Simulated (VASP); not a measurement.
Consider CuO.

Input

```
PREC     = Accurate       # precision mode
ENCUT    = 520            # plane-wave cutoff, eV
EDIFF    = 1E-7           # SCF threshold, eV
ISMEAR   = -1             # smearing method
SIGMA    = 0.05           # smearing width, eV
LREAL    = F              # projectors in reciprocal space
LASPH    = T              # aspherical terms in the spheres
NELM     = 100            # most SCF steps
ALGO     = Normal         # electronic algorithm
ISIF     = 2              # what is computed and relaxed
LWAVE    = F              # write WAVECAR
LCHARG   = T              # write CHGCAR
GGA      = PS             # functional
LVHAR    = T            
NBANDS   = 34             # bands
KPAR     = 2
```

Run with:

```sh
cat potpaw_PBE.64/Cu/POTCAR potpaw_PBE.64/O/POTCAR > POTCAR
mpirun -np 2 vasp_std > vasp.out
```

Below, planes, directions and counts refer to the conventional cell (a = 4.16 Å, b = 4.16 Å, c = 3.89 Å, α = 90.00°, β = 90.00°, γ = 90.00°).

Space group P4/mmm; a cell that goes back to a database of computed crystals (as listed there, or changed since), not necessarily the ambient phase; computed pressure about −5 GPa in this cell.

Level of theory: Kohn-Sham DFT of a periodic cell, PBEsol, VASP PAW PBE potentials, recommended (VASP 6.6.1).

> What can the converged valence pseudo-density tell about the bonding?

Cu–O (2.08 Å): ρ is about 0.46 e/Å³ halfway.

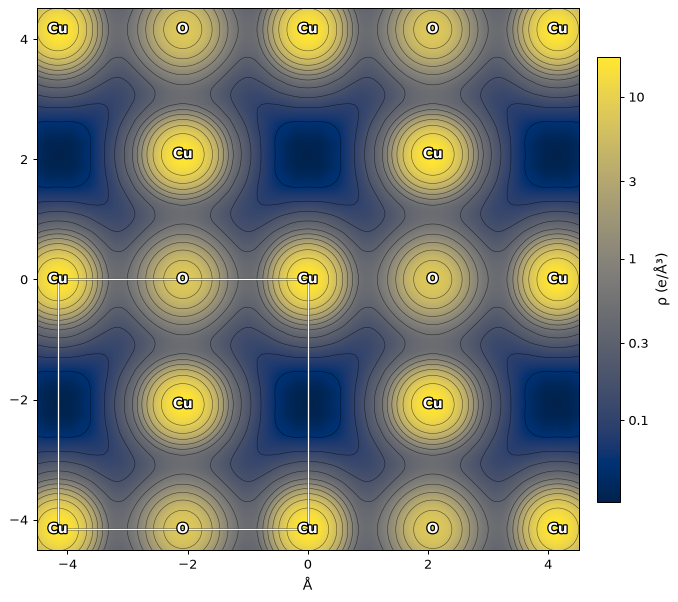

Computed valence pseudo-density on the (001) plane of the conventional cell. 

In a PAW calculation such maps are meaningful between the atoms, not at the nuclei.

Time and hardware: the PBEsol single point behind this (6 atoms in its input) took 63 s of wall time on 2 MPI ranks of Intel Xeon Platinum 8488C (Sapphire Rapids). The host was shared, so the time is rough.
